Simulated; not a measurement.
## Run report: SrTiO3, single-point calculation

- system: SrTiO3 (5 atoms in the cell)
- method: DFT, PBE, plane waves, PAW, no spin polarisation

The structure derives from an entry of the Crystallography Open Database. Some settings of this run were made unusual or wrong on purpose.

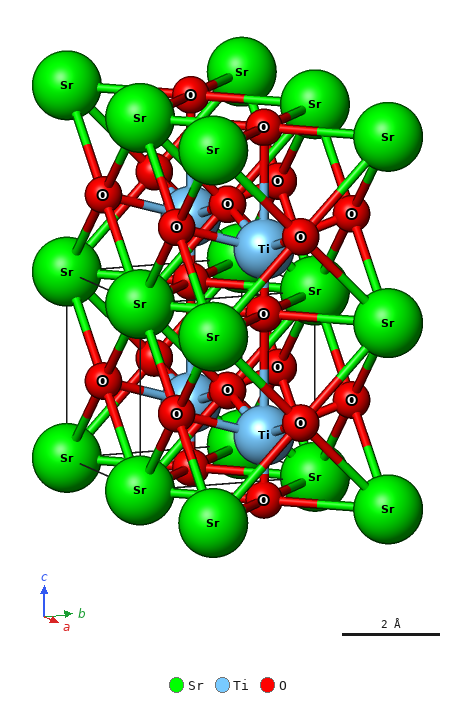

Figure 1. The structure as given in the input (ball-and-stick view of the cell of the calculation, set on other vectors, repeated 2 × 1 × 2, seen slightly off an axis).

## Input
```yaml
crystal:
  lattice:
    - [3.9364035669, 0.0, 0.0]
    - [0.0, 3.9364035669, 0.0]
    - [0.0, 0.0, 3.9364035669]
  atoms:
    - { symbol: Sr, position: [0.0, 0.0, 0.0] }
    - { symbol: Ti, position: [0.3475766039, 0.5, 0.5] }
    - { symbol: O, position: [0.0, 0.5, 0.5] }
    - { symbol: O, position: [0.5, 0.0, 0.5] }
    - { symbol: O, position: [0.5, 0.5, 0.0] }
basis:
  ecutwfc: 420
kpoints:
  mp_grid: { grid: [1, 1, 1] }
hamiltonian:
  xc: pbe
scf:
  occupations: { method: gaussian, width: 0.05 }
  max_iter: 75
output:
  forces: true
  eigenvalues: true
  stress: true
```

Launched with:
```bash
dft run input.yaml --threads 1 --pin off --max-ram 2560MiB --backend cpu --events-out ev --progress --plain --runs-dir out
```

## The program's output
```
Engine: dft, x86_64-unknown-linux-gnu
Pseudopotentials: kind: paw
Pseudopotential: Sr, paw, valence charge 10, recommended cutoff 420 eV (normal), Sr.paw
Pseudopotential: Ti, paw, valence charge 12, recommended cutoff 420 eV (normal), Ti.paw
Pseudopotential: O, paw, valence charge 6, recommended cutoff 420 eV (normal), O.paw
Functional definition: PBE
  parameter kappa = 0.804
  parameter beta = 0.06672455060314922
  exchange = pbe_x(kappa = kappa, mu = beta*pi^2/3)
  correlation = pbe_c(beta = beta)
Crystal: 5 atoms, lattice volume = 60.996 Å³
Basis set: ecut = 420 eV, 1213 PW (Γ), exchange–correlation on 54×54×54 points (8 copies of the dense FFT grid, shifted against one another)
Bands: 25, of which v1, the nominal top of the filled ones, is band 20 counted from 1 (19 counted from 0)
Symmetry: 8 space group operations
Space group: P4mm (ITA 99), of the structure as read, at distance tolerance 3.9e-5 Å
k-points: 1
Non-local potential: Sr, projectors of the file, l = 0: 3, l = 1: 2, l = 2: 2
Non-local potential: Ti, projectors of the file, l = 0: 3, l = 1: 2, l = 2: 3, l = 3: 1
Non-local potential: O, projectors of the file, l = 0: 2, l = 1: 2, l = 2: 1
PAW form: soft (Blöchl's): semilocal exchange-correlation on the pseudo side does not see the compensation charge
PAW one-centre angular grid: Sr, 110 points (default); XC on 64 Gauss nodes
PAW one-centre angular grid: Ti, 590 points (default); XC on 64 Gauss nodes
PAW one-centre angular grid: O, 110 points (default); XC on 64 Gauss nodes
Initial density: superposition of atomic densities (neutral atoms: chi_scale 0, normalization atom), corrected by the library's trained network
Initial wavefunctions: pseudopotential atomic-orbital guess
Functional: x = pbe(κ = 0.804, μ = 0.2195149727645171), c = pbe(β = 0.06672455060314922)
SCF iter   1: F=—  HF=-7742.948517 eV  |F-HF|=—  |Δ(HF+E_count)|=         —  Δρ=5.24e-2  dr2=1.44e0  ethr=1.77e-3  ⟨swp⟩=7.0  Hψ=124  notcnv=0
preconditioner: auto → Resta (q_TF=auto, 2.543 Å⁻¹)  ε∞=5.6  [insulator: Δε(μ)=2.589 eV  Ē_g=12.174 eV  σ=0.050 eV  W_gap=1.00  n_scr=18 (ndim 8)  ℏωp=26.0 eV  f_vac=0.002  D(μ)=0.00/eV (n_scr^D=0)  ε∞_Penn≈5.6]
SCF iter   2: F=—  HF=-7742.598042 eV  |F-HF|=—  |Δ(HF+E_count)|=   3.50e-1  Δρ=2.67e-2  dr2=3.03e-1  ethr=1.77e-3  ⟨swp⟩=2.0  Hψ=47  notcnv=0  defer=1
SCF iter   3: F=—  HF=-7742.549817 eV  |F-HF|=—  |Δ(HF+E_count)|=   4.82e-2  Δρ=1.13e-2  dr2=9.32e-2  ethr=7.57e-4  ⟨swp⟩=2.0  Hψ=37  notcnv=0  defer=1
SCF iter   4: F=—  HF=-7742.536427 eV  |F-HF|=—  |Δ(HF+E_count)|=   1.34e-2  Δρ=3.60e-3  dr2=1.04e-2  ethr=2.33e-4  ⟨swp⟩=3.0  Hψ=48  notcnv=0  defer=1
SCF iter   5: F=—  HF=-7742.535767 eV  |F-HF|=—  |Δ(HF+E_count)|=   6.61e-4  Δρ=1.79e-3  dr2=1.75e-3  ethr=2.59e-5  ⟨swp⟩=2.0  Hψ=43  notcnv=0
automatic band count: iteration 5 solves 24 bands in place of 25: the levels show a gap, and the empty bands left out lie too high to hold charge; the band table lists the bands solved (type scf.n_extra_bands for more)
SCF iter   6: F=—  HF=-7742.535489 eV  |F-HF|=—  |Δ(HF+E_count)|=   2.78e-4  Δρ=7.47e-4  dr2=2.85e-4  ethr=4.38e-6  ⟨swp⟩=2.0  Hψ=36  notcnv=0
SCF iter   7: F=—  HF=-7742.535471 eV  |F-HF|=—  |Δ(HF+E_count)|=   1.78e-5  Δρ=1.56e-4  dr2=1.28e-5  ethr=7.12e-7  ⟨swp⟩=2.0  Hψ=39  notcnv=0
SCF iter   8: F=—  HF=-7742.535354 eV  |F-HF|=—  |Δ(HF+E_count)|=   1.17e-4  Δρ=3.33e-5  dr2=4.74e-7  ethr=3.20e-8  ⟨swp⟩=2.0  Hψ=42  notcnv=0
SCF iter   9: F=-7742.535354 eV  HF=-7742.535354 eV  |F-HF|=1.37e-9  |Δ(HF+E_count)|=   3.26e-7  Δρ=5.66e-6  dr2=1.68e-8  ethr=2.50e-10  ⟨swp⟩=7.0  Hψ=116  notcnv=0
SCF 1 converged in 9 iterations: F = -7742.535354 eV  dr2 = 1.68e-8
  greatest PAW one-centre occupation: 0.999 electrons in one spin orbital (limit 2), on the Ti atom at site 1 (counted from 0), in its partial waves of l = 1
SCF converged after 9 iterations
Free energy (F): -7742.535354 eV
Harris-Foulkes:  -7742.535354 eV  (|F-HF|=1.37e-9)
Internal energy: -7742.535354 eV  (E = F + TS)
E sigma→0 (E₀):  -7742.535354 eV
Fermi energy:    11.564676 eV
--- Per-component energies (eV) ---
  E_band       = -191.909655
  E_kinetic    = 1076.611664
  E_local      = -2600.585329  (includes V_loc(G=0)·N_el)
  E_nonlocal   = 358.527821
  E_hartree    = 937.303860
  E_xc         = -498.405819
  E_vxc        = -574.522407  (∫ρ·V_xc dr)
  E_paw        = -4222.655034  (= ΣΔE_a)
  E_vpaw       = -326.556591  (= ΣTr[D̂ρ^β])
  E_aug_tail   = 0.007642  (compensation charges beyond the density's cutoff)
  E_ewald      = -2793.340159
  E_smearing   = -0.000000  (= −TS)
  E_closure    = 0.000000  (closes the sum)
  Σ components = -7742.535354   (vs F -7742.535354, Δ=0.00e0)
--- Forces (eV/Å), atoms counted from 1 ---
  atom   1  Sr    -0.92973595     0.00000000     0.00000000
  atom   2  Ti    19.96509828     0.00000000     0.00000000
  atom   3  O    -22.19663972     0.00000000     0.00000000
  atom   4  O      1.57981923    -0.00000000     0.00000000
  atom   5  O      1.57981923     0.00000000     0.00000000
  max |Σ_I F_I| component: 1.64e-3 eV/Å
--- Stress (GPa, compression-positive) ---
      133.542445       0.000000       0.000000
        0.000000      18.912194       0.000000
        0.000000       0.000000      18.912194
  P = ⅓ Tr σ = 57.1223 GPa (571.223 kbar)
--- Band table (eV) ---
  k-point 0: bands = ["-45.1996", "-24.1387", "-23.3205", "-21.2625", "-21.2625", "-6.6848", "-6.1694", "-6.1694", "-5.9603", "-5.2642", "-4.8881", "5.4050", "5.4050", "7.8344", "8.2385", "8.2385", "8.6222", "9.2948", "10.6634", "10.6634", "12.4650", "13.9414", "14.1522", "15.7074"]
```

## Outcome

- outcome: converged
- space group (tolerance 0.01 Å): P4mm (99)
- electrons treated: 40
- free energy: −7742.5354 eV
- Fermi energy: 11.565 eV
- gap on the k-point mesh: 1.80 eV
- pressure: 57.12 GPa
- largest force (length of the vector): 22.197 eV/Å
- hardware: 1 thread of Intel Xeon @ 2.50GHz (Skylake/Cascade Lake), 32 GiB of memory available, shared host
- wall time: 0.95 s
- peak memory: 0.33 GiB

## What went wrong

A setting was made wrong on purpose: one k-point for a small cell (`kpoints.mp_grid.grid`). One point cannot sample the zone of a small cell. The program still converged, but the numbers can't be taken as results for the intended system.
